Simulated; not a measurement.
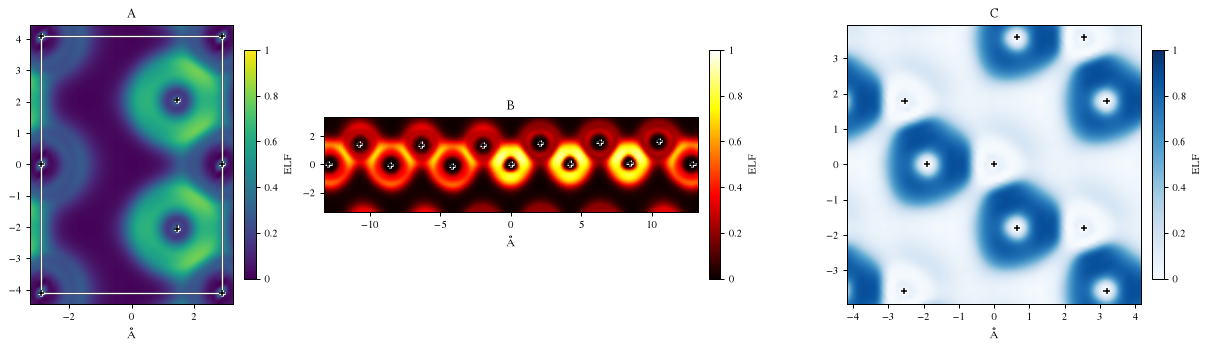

The ELF of 3 systems, each on a plane through atoms (crosses mark nuclei in the plane).

Computed with DFT PBE, scalar-relativistic, plane waves, PAW.

System 1: Al16N15 (cell charge +1, with a compensating background) (cell with a defect), the (010) plane of the calculation cell. 

```
CELL_PARAMETERS angstrom
-4.40317 -4.40317 4.40317
4.40317 -4.40317 -4.40317
4.40317 4.40317 4.40317
ATOMIC_POSITIONS crystal
Al 0.25000 0.00739 0.75000
Al 0.00092 0.00056 0.00056
Al 0.50739 0.75000 0.75000
Al 0.25000 0.75000 0.00739
Al 0.99944 0.75000 0.25036
Al 0.74964 0.99908 0.24964
Al 0.50056 0.00056 0.50092
Al 0.99944 0.25036 0.75000
Al 0.75036 0.49944 0.75000
Al 0.50056 0.50092 0.00056
Al 0.25000 0.49944 0.25036
Al 0.99261 0.49261 0.49261
Al 0.75036 0.75000 0.49944
Al 0.74964 0.24964 0.99908
Al 0.49908 0.24964 0.24964
Al 0.25000 0.25036 0.49944
N 0.00016 0.75000 0.99899
N 0.49899 0.50016 0.75000
N 0.25000 0.50016 0.99899
N 0.00101 0.50101 0.25117
N 0.75000 0.75000 0.25000
N 0.49899 0.75000 0.50016
N 0.00016 0.99899 0.75000
N 0.75000 0.25000 0.75000
N 0.49984 0.24883 0.99984
N 0.25000 0.25000 0.25000
N 0.00101 0.25117 0.50101
N 0.75117 0.50101 0.50101
N 0.74883 0.99984 0.99984
N 0.49984 0.99984 0.24883
N 0.25000 0.99899 0.50016
```

System 2: GaAs, the (110) plane of the conventional cell. Space group F-43m; changed on purpose from its base cell (strain +0.025 along x and y, +0.025 along z, atoms carried along).

System 3: InGaSbP (interface cell), the (110) plane of the calculation cell. 

```cif
data_structure
_symmetry_space_group_name_H-M 'P 1'
_symmetry_Int_Tables_number 1
_cell_length_a 4.2144
_cell_length_b 4.2144
_cell_length_c 25.8123
_cell_angle_alpha 119.330
_cell_angle_beta 60.670
_cell_angle_gamma 120.000
_cell_volume 327.43
loop_
_atom_site_label
_atom_site_type_symbol
_atom_site_fract_x
_atom_site_fract_y
_atom_site_fract_z
_atom_site_occupancy
P1 P 0.96506 0.03494 0.01747 1
In1 In 0.21750 0.78250 0.05792 1
P2 P 0.97486 0.02514 0.17924 1
In2 In 0.22732 0.77268 0.21967 1
P3 P 0.98446 0.01554 0.34110 1
In3 In 0.23653 0.76347 0.38173 1
Sb1 Sb 0.96722 0.03278 0.51639 1
Ga1 Ga 0.20851 0.79149 0.56241 1
Sb2 Sb 0.95720 0.04280 0.68807 1
Ga2 Ga 0.19854 0.80146 0.73407 1
Sb3 Sb 0.94763 0.05237 0.85952 1
Ga3 Ga 0.18872 0.81128 0.90564 1
```

> Match each panel to its system.

Panel A is system 2, GaAs: the plane holds Ga and As. Ga–As (2.51 Å): the ELF peaks at about 0.80 between the atoms. Panel B is system 3, InGaSbP: the plane holds P, In, Sb and Ga. Ga–P (2.38 Å): the ELF peaks at about 0.90 in the valence shell of P, 0.9 Å from its nucleus, and is about 0.75 at the midpoint. Panel C is system 1, Al16N15: the plane holds Al and N. Al–N (1.90 Å): the ELF peaks at about 0.90 in the valence shell of N, 0.8 Å from its nucleus, and is about 0.85 at the midpoint.

Wall-clock times: PBE single point (2 atoms), 5.5 s on one thread; PBE relaxation (31 atoms), 35 s on 4 threads; PBE cell relaxation (12 atoms), 29 min on one thread. They ran on Arm Neoverse V1. Launch command of the longest: `dft run input.yaml --threads 1 --pin off --max-ram 2560MiB --backend cpu --events-out ev --progress --plain --runs-dir out`. This isn't a like-for-like benchmark. The hosts were shared, and the program was a development build.
